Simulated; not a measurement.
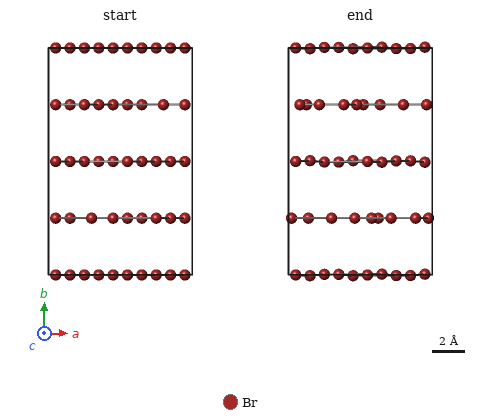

The structure of a defect cell of composition Br (started half-way along a vacancy jump, in the symmetry of that start) before (left) and after (right) a relaxation, at one scale.

The picture is a ball-and-stick view of the conventional cell (2 times the calculation's cell) (origin shifted), seen along the c axis. Lengths and directions refer to the drawn axes.

The calculation used an electronic-structure code, DFT PBE+D3(BJ), scalar-relativistic, plane waves, PAW. Set-up: plane-wave cutoff 420 eV; k-point mesh 4 × 4 × 4; occupations gaussian; smearing width 0.1 eV; no spin polarisation; atoms relaxed in a fixed cell; force threshold 0.02 eV/Å; at most 60 steps.

**What changed between the two?**

The largest moves, 0.36 Å, are those of Br atoms. The lattice vectors keep their values. Near-neighbour distances that change, for instance: Br–Br 2.843 → 3.405 Å, Br–Br 2.843 → 2.433 Å, Br–Br 2.843 → 2.496 Å, Br–Br 2.843 → 3.165 Å. Bond angles that change, for instance: Br–Br–Br 180.0° → 169.1°, Br–Br–Br 180.0° → 171.3°, Br–Br–Br 90.0° → 98.1°. After 9 accepted moves (12 points after the start) the energy has fallen by 0.848 eV per cell of the calculation. The largest force component goes from 0.83 to 0.0057 eV/Å. The line search rejected the trial steps at points 4, 8, 10 of the run, counted from 0. Cost: 6.3 min on 4 threads of Arm Neoverse V1 (shared host), peak memory 1.9 GiB.

Limits of the set-up: the cell has an odd number of electrons but was run without spin polarisation.
